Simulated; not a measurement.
**What a change does: single-point calculation on Eu**

System: Eu (Fm-3m, 1 atom in the cell).
Method of the first run: DFT, PBE, all-electron LAPW, scalar-relativistic, spin-polarised.

The structure derives from a Materials Project entry. Text and figures count atoms from 1; the logs count them from 0 in places.

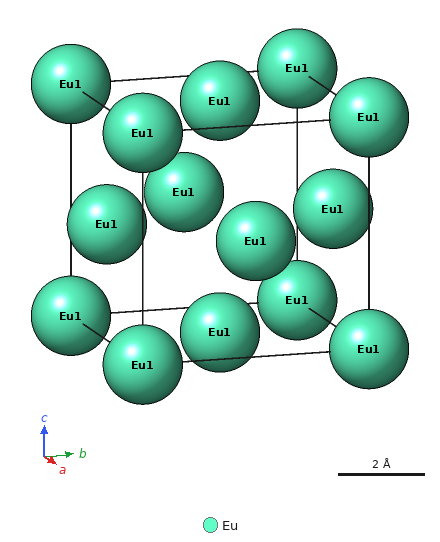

Fig. 1: The structure (spheres-only view of the cell 4 times as large as that of the calculation, set on its symmetry axes, seen slightly off an axis; atoms are numbered from 1 in the order of the input).

### The input, the first run
```yaml
crystal:
  lattice:
    - [0.0, 2.7893026914, 2.7893026914]
    - [2.7893026914, 0.0, 2.7893026914]
    - [2.7893026914, 2.7893026914, 0.0]
  atoms:
    - { symbol: Eu, position: [0.0, 0.0, 0.0], spin: 7.0 }
magnetization:
  spin_polarized: true
kpoints:
  mp_grid: { grid: [9, 9, 9] }
scf:
  occupations: { method: fermi_dirac, width: 0.08 }
hamiltonian:
  xc: pbe
  pseudopotentials: { kind: all_electron, lapw: { basis_error: 0.0005 } }
output:
  forces: true
  stress: true
  eigenvalues: true
  hubbard: { sites: [{ species: Eu, l: f }] }
  populations: true
```

Launched with:
```bash
dft run input.yaml --threads 1 --pin off --max-ram 3072MiB --backend cpu --events-out ev --progress --plain --runs-dir out
```

Hardware: 1 thread of Arm Neoverse V1, 24 GiB of memory available, shared host.

### Output, shortened to warnings, some set-up lines, iterations and results (the first run)
```
Basis set: ecut = 174.25339735392487 eV, 259 PW (Γ), exchange–correlation at level 2
Symmetry: 48 space group operations
k-points: 35 of 729
Initial density: superposition of atomic densities (chi_scale 0.1, normalization cell)
[...]
SCF iter   1: F=—  HF=-295071.269602 eV  |F-HF|=—  |Δ(HF+E_count)|=         —  Δρ=3.32e-3 (↑3.26e-3 ↓3.32e-3)  dr2=9.21e-3  dr2_m=3.09e-3  M=7.234 μB ∫|m|=7.235 μB  β_m=0.30  …
SCF iter   2: F=—  HF=-295071.297668 eV  |F-HF|=—  |Δ(HF+E_count)|=   2.81e-2  Δρ=2.63e-3 (↑2.63e-3 ↓2.62e-3)  dr2=6.26e-3  dr2_m=1.93e-3  M=7.255 μB ∫|m|=7.255 μB  β_m=0.62  …
SCF iter   3: F=—  HF=-295071.323966 eV  |F-HF|=—  |Δ(HF+E_count)|=   2.63e-2  Δρ=1.10e-3 (↑1.10e-3 ↓9.90e-4)  dr2=1.39e-3  dr2_m=2.69e-4  M=7.328 μB ∫|m|=7.328 μB  β_m=0.52  …
SCF iter   4: F=—  HF=-295071.325704 eV  |F-HF|=—  |Δ(HF+E_count)|=   1.74e-3  Δρ=8.29e-4 (↑8.29e-4 ↓8.16e-4)  dr2=6.60e-4  dr2_m=1.94e-4  M=7.351 μB ∫|m|=7.351 μB  β_m=0.76  …
SCF iter   5: F=—  HF=-295071.327334 eV  |F-HF|=—  |Δ(HF+E_count)|=         —  Δρ=3.53e-4 (↑3.53e-4 ↓2.73e-4)  dr2=1.71e-4  dr2_m=2.04e-5  M=7.393 μB ∫|m|=7.393 μB  β_m=0.72  …
SCF iter   6: F=—  HF=-295071.327898 eV  |F-HF|=—  |Δ(HF+E_count)|=   5.63e-4  Δρ=1.62e-4 (↑1.62e-4 ↓1.08e-4)  dr2=3.88e-5  dr2_m=3.08e-6  M=7.414 μB ∫|m|=7.414 μB  β_m=0.86  …
SCF iter   7: F=—  HF=-295071.328241 eV  |F-HF|=—  |Δ(HF+E_count)|=   3.44e-4  Δρ=6.14e-5 (↑6.14e-5 ↓5.14e-5)  dr2=6.57e-6  dr2_m=3.95e-7  M=7.427 μB ∫|m|=7.427 μB  β_m=0.93  …
SCF iter   8: F=—  HF=-295071.328405 eV  |F-HF|=—  |Δ(HF+E_count)|=   1.64e-4  Δρ=2.61e-5 (↑2.61e-5 ↓1.70e-5)  dr2=6.33e-7  dr2_m=7.95e-8  M=7.430 μB ∫|m|=7.430 μB  β_m=0.96  …
SCF iter   9: F=—  HF=-295071.328431 eV  |F-HF|=—  |Δ(HF+E_count)|=   2.56e-5  Δρ=1.09e-5 (↑1.09e-5 ↓5.05e-6)  dr2=7.55e-8  dr2_m=1.09e-8  M=7.431 μB ∫|m|=7.431 μB  β_m=0.98  …
SCF iter  10: F=—  HF=-295071.328435 eV  |F-HF|=—  |Δ(HF+E_count)|=   3.86e-6  Δρ=3.64e-6 (↑3.64e-6 ↓2.97e-6)  dr2=7.23e-9  dr2_m=2.90e-9  M=7.431 μB ∫|m|=7.431 μB  β_m=0.99  …
SCF iter  11: F=—  HF=-295071.328435 eV  |F-HF|=—  |Δ(HF+E_count)|=   4.32e-7  Δρ=1.62e-6 (↑9.52e-7 ↓1.62e-6)  dr2=2.99e-9  dr2_m=3.79e-10  M=7.431 μB ∫|m|=7.431 μB  β_m=1.00 …
SCF iter  12: F=-295071.328435 eV  HF=-295071.328435 eV  |F-HF|=9.60e-9  |Δ(HF+E_count)|=   2.17e-8  Δρ=7.85e-7 (↑7.27e-7 ↓7.85e-7)  dr2=1.12e-9  dr2_m=1.04e-10  M=7.430 μB …
SCF 1 converged in 12 iterations: F = -295071.328435 eV  dr2 = 1.12e-9
SCF converged after 12 iterations
Magnetization: 7.4304 μB (17.2152 up, 9.7848 down)
Absolute magnetization: 7.4305 μB (∫|ρ↑−ρ↓|)
Spin contamination: 0.0049 ħ² per cell (⟨S²⟩ above its minimum at these occupations)
Per-site moments (μB) at R_I (Å): [(7.268387098991152, 1.972334818480747)]
Free energy (F): -295071.328435 eV
Harris-Foulkes:  -295071.328435 eV  (|F-HF|=9.60e-9)
Internal energy: -295071.282502 eV  (E = F + TS)
E sigma→0 (E₀):  -295071.305468 eV
Entropy (-TS):   -0.045933 eV (-45.933 meV/atom)
Fermi energy:    10.441645 eV
--- Per-component energies (eV) ---
  E_band       = -1218.178702
  E_kinetic    = 319882.086784
  E_xc         = -6620.965758
  E_electrostatic = -608332.403528  (all electrons and nuclei)
  E_smearing   = -0.045933  (= −TS)
  E_closure    = 0.000000  (closes the sum)
  E_atoms      = -295061.013932  (free atoms, spherical and without spin; not in F)
  Σ components = -295071.328435   (vs F -295071.328435, Δ=0.00e0)
  Basis errors (estimates in eV, not in F): energy 3.7e-5 per atom: plane waves 8.4e-6 (4.2e-6 summed), levels above the bands 3.7e-21, relativity 1.3e-7, radial functions 2.9e-5, core shells 3.4e-8; eigenvalues (radial functions only) 4.1e-7; not estimated: angular momenta, meshes, grids; target …
--- Forces (eV/Å), atoms counted from 1 ---
  atom   1  Eu    -0.00000000     0.00000000     0.00000000
  max |Σ_I F_I| component: 5.92e-31 eV/Å
--- Stress (GPa, compression-positive) ---
       -0.468430       0.000000       0.000000
        0.000000      -0.468430      -0.000000
        0.000000      -0.000000      -0.468430
  P = ⅓ Tr σ = -0.4684 GPa (-4.684 kbar)
--- Löwdin populations: 1 site ---
  site symbol       q [e]    m [muB]
     0     Eu     62.9729     7.4180
  spilling = 0.000431 (of n_electrons = 63.000000)
--- Occupation matrices: 1 shell (Löwdin-built; ε = 2.00e-2, provisional) ---
  Eu0 f_4F: site group Oh (m-3m)
  Eu0 f_4F up     Tr n = 6.8355  λ = 0.942 0.973 0.973 0.973 0.991 0.991 0.991  [xyz 1.00 (A2u 1.00) A2u(1.00) | 6× z3 0.17 (T1u 0.50) T1u(0.50)]
  Eu0 f_4F dn     Tr n = 0.0026  λ = 0.000 0.000 0.000 0.000 0.001 0.001 0.001  [7× z3 0.14 (T1u 0.43) T1u(0.43)]
  Tr n, λ and their labels are of the run-group-symmetrised matrices; stabiliser: 48 of 96 elements of G0×{1,Θ} (closed), max defect 3.8e-15 at τ = 4.2e-3
```

The second run used a changed input.

### The two runs side by side

```csv
quantity,the first run,the second run
outcome,converged,converged
free energy per atom (eV),−295071.3284,−295071.1306
"energy per atom, smearing taken to zero (eV)",−295071.3055,−295071.1148
net moment of the cell (μB),7.43,7.50
absolute moment of the cell (μB),7.43,7.50
pressure (GPa),−0.47,1.32
largest force (eV/Å),0.000,0.000
SCF iterations,12,9
irreducible k-points,35,35
plane waves at Γ,259,259
wall time (shared host),18 s,16 s
```

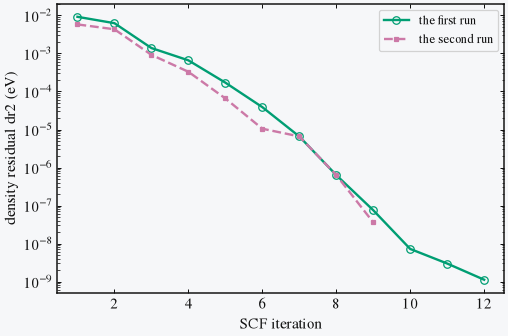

Fig. 2: Convergence of the two runs: density residual dr2 against the SCF iteration. The first run takes 12 iterations in all, and the second run takes 9.

Which change of the input explains these differences?

The change (lines with − go, lines with + come):
```diff
+  hubbard: { sites: [{ species: Eu, l: f, u_eff: 6 }] }
+  dos: { projected: true, de: 0.1, e_range: [-10, 8] }
```

The total energies belong to different models, so their difference says nothing on which is more stable or more accurate. The net moment of the cell goes from 7.43 to 7.50 μB. The pressure goes from −0.47 to 1.32 GPa. The SCF takes 9 iterations against 12.

### Output, shortened to warnings, some set-up lines, iterations and results (the second run)
```
Basis set: ecut = 174.25339735392487 eV, 259 PW (Γ), exchange–correlation at level 2
Symmetry: 48 space group operations
k-points: 35 of 729
Initial density: superposition of atomic densities (chi_scale 0.1, normalization cell)
[...]
SCF iter   1: F=—  HF=-295071.020599 eV  |F-HF|=—  |Δ(HF+E_count)|=         —  Δρ=3.58e-3 (↑3.21e-3 ↓3.58e-3)  dr2=5.81e-3  dr2_m=3.90e-3  M=7.268 μB ∫|m|=7.268 μB  β_m=0.30  …
SCF iter   2: F=—  HF=-295071.073068 eV  |F-HF|=—  |Δ(HF+E_count)|=   5.25e-2  Δρ=2.83e-3 (↑2.56e-3 ↓2.83e-3)  dr2=4.33e-3  dr2_m=2.37e-3  M=7.290 μB ∫|m|=7.290 μB  β_m=0.55  …
SCF iter   3: F=—  HF=-295071.125620 eV  |F-HF|=—  |Δ(HF+E_count)|=   5.26e-2  Δρ=1.30e-3 (↑1.22e-3 ↓1.30e-3)  dr2=9.20e-4  dr2_m=5.26e-4  M=7.369 μB ∫|m|=7.369 μB  β_m=0.51  …
SCF iter   4: F=—  HF=-295071.128915 eV  |F-HF|=—  |Δ(HF+E_count)|=   3.30e-3  Δρ=5.93e-4 (↑5.93e-4 ↓5.54e-4)  dr2=3.30e-4  dr2_m=9.56e-5  M=7.410 μB ∫|m|=7.410 μB  β_m=0.71  …
SCF iter   5: F=—  HF=-295071.130015 eV  |F-HF|=—  |Δ(HF+E_count)|=   1.10e-3  Δρ=3.49e-4 (↑3.49e-4 ↓3.25e-4)  dr2=6.57e-5  dr2_m=3.84e-5  M=7.445 μB ∫|m|=7.445 μB  β_m=0.86  …
SCF iter   6: F=—  HF=-295071.130573 eV  |F-HF|=—  |Δ(HF+E_count)|=   5.58e-4  Δρ=1.13e-4 (↑8.90e-5 ↓1.13e-4)  dr2=1.05e-5  dr2_m=2.76e-6  M=7.487 μB ∫|m|=7.487 μB  β_m=0.93  …
SCF iter   7: F=—  HF=-295071.130621 eV  |F-HF|=—  |Δ(HF+E_count)|=   4.86e-5  Δρ=6.19e-5 (↑3.46e-5 ↓6.19e-5)  dr2=6.58e-6  dr2_m=2.56e-7  M=7.499 μB ∫|m|=7.499 μB  β_m=0.96  …
SCF iter   8: F=—  HF=-295071.130629 eV  |F-HF|=—  |Δ(HF+E_count)|=   7.90e-6  Δρ=1.83e-5 (↑1.05e-5 ↓1.83e-5)  dr2=6.35e-7  dr2_m=2.44e-8  M=7.504 μB ∫|m|=7.505 μB  β_m=0.98  …
SCF iter   9: F=-295071.130630 eV  HF=-295071.130630 eV  |F-HF|=4.91e-8  |Δ(HF+E_count)|=   6.13e-7  Δρ=5.43e-6 (↑5.21e-6 ↓5.43e-6)  dr2=3.62e-8  dr2_m=6.63e-9  M=7.503 μB …
SCF 1 converged in 9 iterations: F = -295071.130630 eV  dr2 = 3.62e-8
the search or the solves at the SCF's close seem to have found levels that the self-consistency loop had missed (the run counts 1). By its estimate they hold under 1e-12 electrons; where the run keeps them, the occupations were computed again with them
SCF converged after 9 iterations
Magnetization: 7.5033 μB (17.2516 up, 9.7484 down)
Absolute magnetization: 7.5034 μB (∫|ρ↑−ρ↓|)
Spin contamination: 0.0047 ħ² per cell (⟨S²⟩ above its minimum at these occupations)
Per-site moments (μB) at R_I (Å): [(7.353080610803804, 1.972334818480747)]
Free energy (F): -295071.130630 eV
Harris-Foulkes:  -295071.130630 eV  (|F-HF|=4.91e-8)
Internal energy: -295071.099037 eV  (E = F + TS)
E sigma→0 (E₀):  -295071.114834 eV
Entropy (-TS):   -0.031593 eV (-31.593 meV/atom)
Fermi energy:    10.448825 eV
--- Per-component energies (eV) ---
  E_band       = -1218.714606
  E_kinetic    = 319882.328294
  E_xc         = -6622.729325
  E_hubbard    = 0.074151  (on-site DFT+U / exact-exchange correction)
  E_vhub       = -20.784687  (the Hubbard potential's part of the band-sum identity)
  E_electrostatic = -608330.772157  (all electrons and nuclei)
  E_smearing   = -0.031593  (= −TS)
  E_closure    = 0.000000  (closes the sum)
  E_atoms      = -295061.013932  (free atoms, spherical and without spin; not in F)
  Σ components = -295071.130630   (vs F -295071.130630, Δ=0.00e0)
  Basis errors (estimates in eV, not in F): energy 2.0e-5 per atom: plane waves 9.3e-6 (4.7e-6 summed), levels above the bands 4.7e-22, relativity 1.2e-7, radial functions 1.0e-5, core shells 3.5e-8; eigenvalues (radial functions only) 4.3e-7; not estimated: angular momenta, meshes, grids; target …
--- Forces (eV/Å), atoms counted from 1 ---
  atom   1  Eu    -0.00000000     0.00000000     0.00000000
  max |Σ_I F_I| component: 5.59e-31 eV/Å
--- Stress (GPa, compression-positive) ---
        1.315734      -0.000000      -0.000000
       -0.000000       1.315734      -0.000000
       -0.000000      -0.000000       1.315734
  P = ⅓ Tr σ = 1.3157 GPa (13.157 kbar)
Occupation matrices written to [file]
--- Löwdin populations: 1 site ---
  site symbol       q [e]    m [muB]
     0     Eu     62.9767     7.4968
  spilling = 0.000370 (of n_electrons = 63.000000)
--- Occupation matrices: 1 shell (run DFT+U table (ortho-atomic); ε = 1.00e-3) ---
  Eu0 f_4F: site group Oh (m-3m)
  Eu0 f_4F up     Tr n = 6.9764  λ = 0.994 0.997 0.997 0.997 0.998 0.998 0.998  [xyz 1.00 (A2u 1.00) A2u(1.00) | 3× z3 0.33 (T1u 1.00) T1u(1.00) | 3× z(x2-y2) 0.33 (T2u 1.00) T2u(1.00)]
  Eu0 f_4F dn     Tr n = 0.0013  λ = 0.000 0.000 0.000 0.000 0.000 0.000 0.000  [7× z3 0.14 (T1u 0.43) T1u(0.43)]
[...]
```

For the second run: DFT+U on an f shell has many self-consistent states, and spin–orbit coupling is left out here.
